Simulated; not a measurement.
Al₈As₇Se (cell with a defect)

Input file:

```
crystal:
  lattice:
    - [0.0, 0.0, 6.6411715163]
    - [8.0833077195, 0.0, 0.0]
    - [-4.0416538597, 7.0003498317, 0.0]
  atoms:
    - { symbol: Al, position: [0.0006951204, 0.1666666667, 0.3333333333], spin: 0.2 }
    - { symbol: Al, position: [0.0006951204, 0.1666666667, 0.8333333333] }
    - { symbol: Al, position: [0.0006951204, 0.6666666667, 0.3333333333] }
    - { symbol: Al, position: [0.0006951204, 0.6666666667, 0.8333333333] }
    - { symbol: Al, position: [0.5006951204, 0.3333333333, 0.1666666667], spin: 0.2 }
    - { symbol: Al, position: [0.5006951204, 0.3333333333, 0.6666666667], spin: 0.2 }
    - { symbol: Al, position: [0.5006951204, 0.8333333333, 0.1666666667], spin: 0.2 }
    - { symbol: Al, position: [0.5006951204, 0.8333333333, 0.6666666667] }
    - { symbol: Se, position: [0.3753048796, 0.1666666667, 0.3333333333], spin: 0.2 }
    - { symbol: As, position: [0.3753048796, 0.1666666667, 0.8333333333] }
    - { symbol: As, position: [0.3753048796, 0.6666666667, 0.3333333333] }
    - { symbol: As, position: [0.3753048796, 0.6666666667, 0.8333333333] }
    - { symbol: As, position: [0.8753048796, 0.3333333333, 0.1666666667] }
    - { symbol: As, position: [0.8753048796, 0.3333333333, 0.6666666667] }
    - { symbol: As, position: [0.8753048796, 0.8333333333, 0.1666666667] }
    - { symbol: As, position: [0.8753048796, 0.8333333333, 0.6666666667] }
  host:
    lattice:
      - [4.0416538597, 0.0, 0.0]
      - [-2.0208269299, 3.5001749158, 0.0]
      - [0.0, 0.0, 6.6411715163]
    atoms:
      - { symbol: Al, position: [0.3333333333, 0.6666666667, 0.0006951204] }
      - { symbol: Al, position: [0.6666666667, 0.3333333333, 0.5006951204] }
      - { symbol: As, position: [0.3333333333, 0.6666666667, 0.3753048796] }
      - { symbol: As, position: [0.6666666667, 0.3333333333, 0.8753048796] }
basis:
  ecutwfc: 420
  xc_grid: 2
kpoints:
  mp_grid: { grid: [2, 2, 2], shift: [0.0, 0.0, 0.0] }
hamiltonian:
  xc: pbe
scf:
  occupations: { method: gaussian, width: 0.01 }
output:
  forces: true
  stress: false
  eigenvalues: true
  populations: true
  charged_corrections:
    defect_position: [0.37530488, 0.16666667, 0.33333333]
    epsilon: [[11.246, 0.0, 0.0], [0.0, 11.246, 0.0], [0.0, 0.0, 12.0316]]
  write_density: true
  write_potential: true
  elf: true
  volumetric_format: npy
magnetization:
  spin_polarized: true
relax:
  adjacent_minimum: "off"
  f_tol: 0.025
  max_steps: 45
```

Launched as:

```sh
dft run input.yaml --threads 4 --pin off --max-ram 8192MiB --backend cpu --events-out ev --progress --plain --runs-dir out
```

The fields are those of the relaxed geometry.

The program warned that a starting moment wasn't kept; spin-polarised, but the moments vanished.

Computed with DFT PBE, scalar-relativistic, plane waves, PAW.

The density is the valence pseudo-density of a PAW calculation; it isn't the true density close to the nuclei.

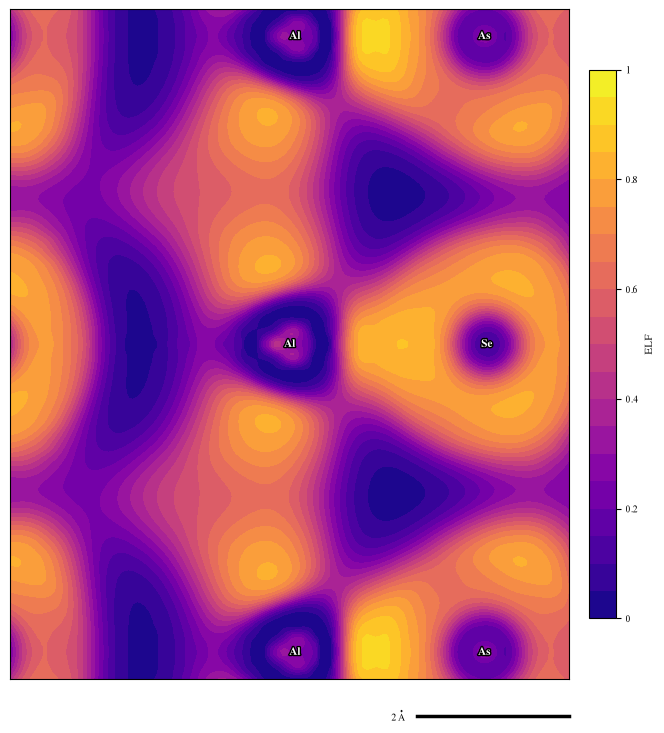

Figure 1. Electron localisation function on the (011̄) plane of the calculation cell.

### Read the bonding off the picture.

- The plane passes through Al, Se and As nuclei.
- Al–Se (2.60 Å): the ELF peaks at about 0.85 between the atoms.
- Al–As (2.49 Å): the ELF peaks at about 0.90 between the atoms.

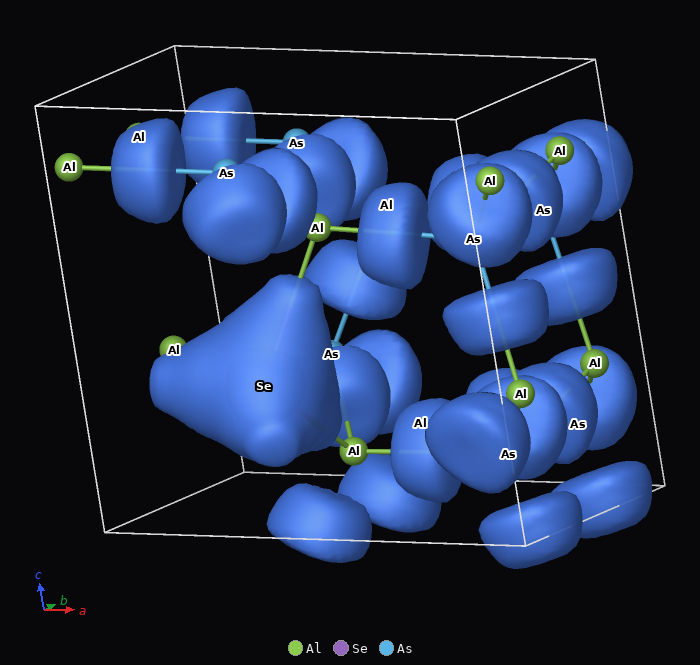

Figure 2. Isosurface of the ELF at 0.7 (blue), seen slightly off an axis. Only the valence region is drawn (cores and ρ < 0.01 e/Å³ removed). Sticks mark near contacts.

### What do the ELF domains correspond to?

The ELF exceeds this value in 28 regions between bonded Al–As atoms and one region on Se in which the atom's valence shell and bonds are merged, counted in one cell of 16 atoms. Regions shared between cells count once. Along the contacts the grid gives the following. Al–As (2.45 Å): the ELF peaks at about 0.90 between the atoms. Al–Se (2.59 Å): the ELF peaks at about 0.85 between the atoms.

### Metal or insulator at this level of theory?

It has no gap at the Fermi level at this level of theory.

Cost: the PBE relaxation behind this (16 atoms in its input) needed 27 s of wall time on 4 threads of Arm Neoverse V1, with a peak memory of 1.1 GiB. The machine was shared, and the program was a development build.
